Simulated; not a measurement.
NaAl₈Ga₈N₁₆ (cell with a defect)

The calculation's input:

```
crystal:
  lattice:
    - [-6.3365469572, 0.0, -4.4631407452]
    - [6.3365469572, 0.0, -4.4631407452]
    - [0.0, -6.3365469572, 4.4631407452]
  atoms:
    - { symbol: Al, position: [1.0, 0.75, 0.25] }
    - { symbol: Al, position: [0.25, 0.0, 0.75] }
    - { symbol: Al, position: [0.25, 0.5, 0.25] }
    - { symbol: Al, position: [0.75, 0.0, 0.25] }
    - { symbol: Al, position: [1.0, 0.25, 0.75], spin: 0.091 }
    - { symbol: Al, position: [0.5, 0.75, 0.75], spin: 0.091 }
    - { symbol: Al, position: [0.5, 0.25, 0.25] }
    - { symbol: Al, position: [0.75, 0.5, 0.75] }
    - { symbol: Ga, position: [0.75, 0.75, 0.5], spin: 0.091 }
    - { symbol: Ga, position: [0.0, 0.0, 0.0], spin: 0.091 }
    - { symbol: Ga, position: [0.0, 0.5, 0.5] }
    - { symbol: Ga, position: [0.5, 0.0, 0.5], spin: 0.091 }
    - { symbol: Ga, position: [0.75, 0.25, 0.0], spin: 0.091 }
    - { symbol: Ga, position: [0.25, 0.75, 0.0] }
    - { symbol: Ga, position: [0.25, 0.25, 0.5] }
    - { symbol: Ga, position: [0.5, 0.5, 0.0] }
    - { symbol: "N", position: [0.0058625417, 0.7558625417, 0.5] }
    - { symbol: "N", position: [0.2558625417, 0.0058625417, 0.0] }
    - { symbol: "N", position: [0.2558625417, 0.5058625417, 0.5] }
    - { symbol: "N", position: [0.7558625417, 0.0058625417, 0.5], spin: 0.091 }
    - { symbol: "N", position: [0.0058625417, 0.2558625417, 0.0], spin: 0.091 }
    - { symbol: "N", position: [0.5058625417, 0.7558625417, 0.0] }
    - { symbol: "N", position: [0.5058625417, 0.2558625417, 0.5] }
    - { symbol: "N", position: [0.7558625417, 0.5058625417, 0.0] }
    - { symbol: "N", position: [0.9941374583, 0.9941374583, 0.25] }
    - { symbol: "N", position: [0.2441374583, 0.2441374583, 0.75] }
    - { symbol: "N", position: [0.2441374583, 0.7441374583, 0.25] }
    - { symbol: "N", position: [0.7441374583, 0.2441374583, 0.25] }
    - { symbol: "N", position: [0.9941374583, 0.4941374583, 0.75] }
    - { symbol: "N", position: [0.4941374583, 0.9941374583, 0.75], spin: 0.091 }
    - { symbol: "N", position: [0.4941374583, 0.4941374583, 0.25] }
    - { symbol: "N", position: [0.7441374583, 0.7441374583, 0.75], spin: 0.091 }
    - { symbol: Na, position: [0.75, 0.0, 0.75], spin: 0.091 }
  host:
    lattice:
      - [3.1682734786, 0.0, 0.0]
      - [0.0, 3.1682734786, 0.0]
      - [0.0, 0.0, 4.4631407452]
    atoms:
      - { symbol: Al, position: [0.5, 0.5, 0.5] }
      - { symbol: Ga, position: [0.0, 0.0, 0.0] }
      - { symbol: "N", position: [0.5, 0.0, 0.7382749166] }
      - { symbol: "N", position: [0.0, 0.5, 0.2617250834] }
basis:
  ecutwfc: 420
  xc_grid: 2
kpoints:
  mp_grid: { grid: [2, 2, 2], shift: [0.5, 0.5, 0.5] }
hamiltonian:
  xc: pbe
scf:
  occupations: { method: gaussian, width: 0.01 }
output:
  forces: true
  stress: false
  eigenvalues: true
  populations: true
  charged_corrections:
    defect_position: [0.75, 0.0, 0.75]
    epsilon: [[9.6244, 0.0, 0.0], [0.0, 9.6244, 0.0], [0.0, 0.0, 9.6691]]
  write_density: true
  write_potential: true
  elf: true
  volumetric_format: npy
magnetization:
  spin_polarized: true
relax:
  adjacent_minimum: "off"
  f_tol: 0.025
  max_steps: 45
```

Command:

```sh
dft run input.yaml --threads 4 --pin off --max-ram 10240MiB --backend cpu --events-out ev --progress --plain --runs-dir out
```

The fields are those of the run's last geometry, not of the input's.

Spin-polarised.

Computed with an electronic-structure code, DFT PBE, scalar-relativistic, plane waves, PAW.

In a PAW calculation such maps are meaningful between the atoms, not at the nuclei.

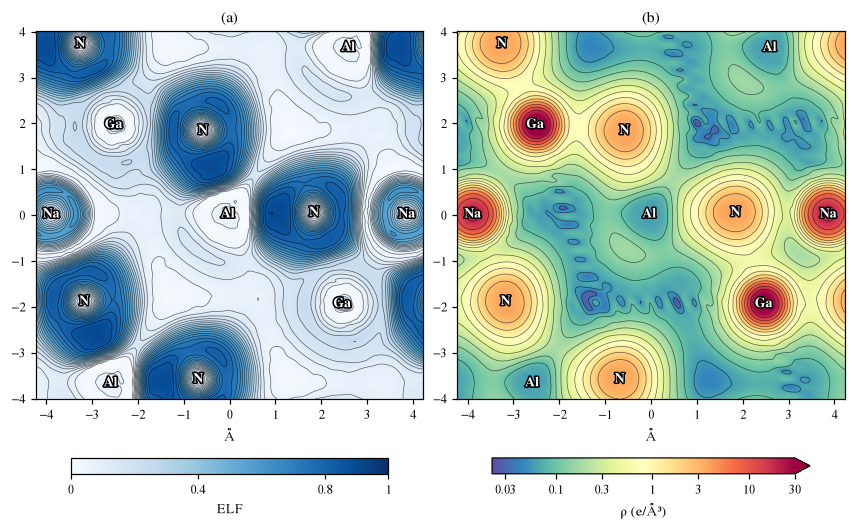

Figure 1. (a) electron localisation function; (b) valence electron density on the (100) plane of the calculation cell.

Describe what can be read from this map.

Answer.
- The plane passes through Al, Ga, N and Na nuclei.
- Al–N (1.87 Å): ρ at the midpoint is about 0.72 e/Å³; the ELF peaks at about 0.90 between the atoms.
- Ga–N (1.92 Å): the density is about 0.82 e/Å³ at the midpoint; the ELF peaks at about 0.85 in the valence shell of N, 0.6 Å from its nucleus, and is about 0.50 at the midpoint.
- Na–N (2.03 Å): the density is about 0.41 e/Å³ at the midpoint; the ELF peaks at about 0.80 in the valence shell of N, 0.6 Å from its nucleus, and is about 0.20 at the midpoint (no localised pair shows between them).
- Ga–N (2.09 Å): ρ is about 0.57 e/Å³ halfway; the ELF peaks at about 0.85 in the valence shell of N, 0.7 Å from its nucleus, and is about 0.45 at the midpoint.
- Between the atoms the lowest density in this plane is 0.02 e/Å³.
- The features right at Na lie inside the PAW spheres, where the map follows smoothed inner orbitals and isn't to be read closely.

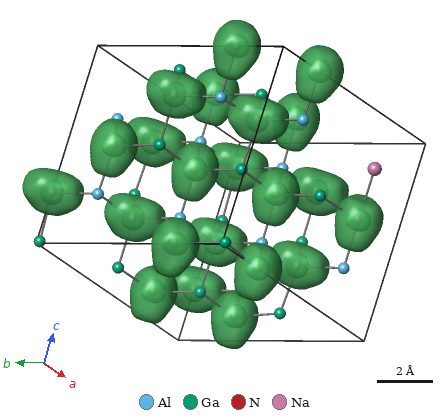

Figure 2. Isosurface of the ELF at 0.7 (green), seen at an oblique angle. Core shells and regions of very low density are left out. Sticks mark near contacts.

Describe the localisation domains.

Answer. At this value the surface marks out 16 regions on N in which the atom's valence shell and bonds are merged, counted in one cell of 33 atoms. Any copies at cell faces, edges or corners count once. Along the contacts the grid gives the following. Al–N (1.86 Å): the ELF peaks at about 0.90 between the atoms.

Does the calculation give a band gap?

Answer. It has no gap at the Fermi level in this calculation.

Run time: a run of the PBE relaxation behind this (33 atoms in its input) took 1.9 min (wall time) on 4 threads of Arm Neoverse V1, with a peak memory of 1.2 GiB. The machine was shared, and the program was a development build.
